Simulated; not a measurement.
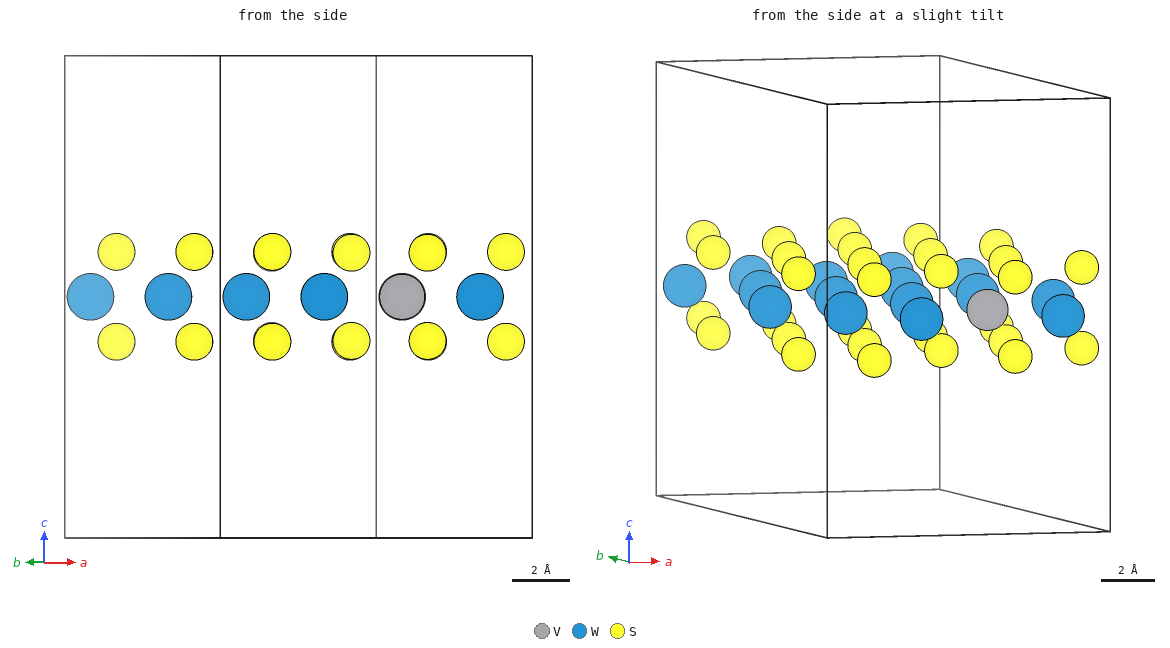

A spheres-only picture of a periodic sheet, seen from the side and from the side at a slight tilt. The surface normal points up in side views; the box is the simulation cell.

The cell holds 1 V, 11 W, 24 S.

Question: Name the terminations.

Answer: The top face ends in S, the bottom face in S. The two faces are alike.

Question: What is the slab's thickness, atom centre to atom centre?

Answer: About 3.2 Å from the lowest to the highest atom, with about 14 Å of vacuum to the next image.

Question: Name the atomic layers in order from the top face down.

Answer: Three planes: S / VW11 / S.

Starting structure: a structure listed in the Materials Project, repeated into a supercell with a point defect put in. The atoms were relaxed in a fixed cell with DFT PBE+D3(BJ), scalar-relativistic, plane waves, PAW.

Cost: the PBE+D3(BJ) relaxation behind this (36 atoms in its input) took 4.6 min of wall time on 4 threads of AMD EPYC 9R45 (Zen 5), with a peak memory of 8.2 GiB. The host was shared, and the program was a development build.
